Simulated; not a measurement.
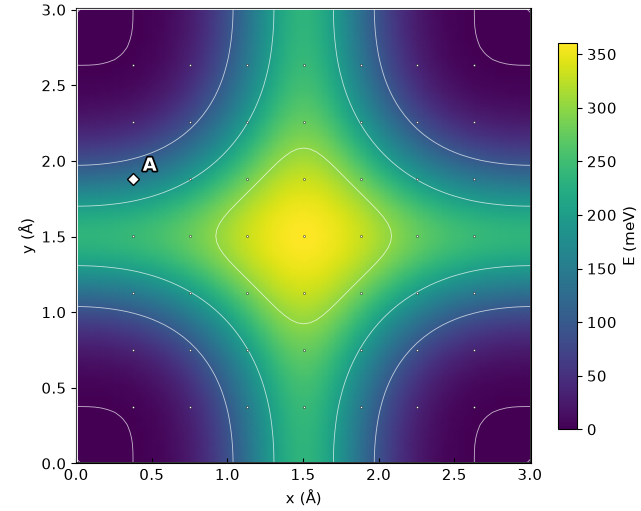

Br on a MgO(100) slab cut from the Fm-3m phase, its upper half relaxed before the scan (24 atoms of substrate and one adsorbate in a 2 × 2 cell). 
- Br is moved over the surface cell; relaxed at each place: the height of the adsorbate's atoms; substrate rigid; the origin of the map has the adsorbate above O21.
- Places are given modulo a cell vector. The map is drawn in real space over the plane of the surface.
- Grid: 8 × 8 points; 15 points were computed and 49 follow by symmetry.
- Places are given in fractions of the 1 × 1 surface cell.
- Energies are in meV, from the lowest grid point.
- The calculation used DFT PBE, scalar-relativistic, plane waves, PAW. Settings: cutoff 420 eV, k-mesh 5×5×1, gaussian smearing 0.05 eV, spin-polarised.

In the figure: a smooth colour map with a few white contour lines, dots at the grid points, the outline of one cell of the plane, the point A. Between grid points the surface is interpolated.

> Which way does the force act at A, and how strong is it?

A, at (1/8, 5/8) of the cell vectors, is not a stationary point. The computed force is 0.38 eV/Å in the plane, pointing up in the picture (components −0.08 and 0.37 eV/Å).

PAW datasets: the set soft_1.

Cost: the run behind this (25 atoms in its input) took 63 min on 8 threads of Arm Neoverse N1. Command: `dft run input.yaml --threads 8 --pin off --max-ram 22528MiB --backend cpu --events-out ev --progress --plain --runs-dir out`. The host was shared with other jobs. The program was a development build.
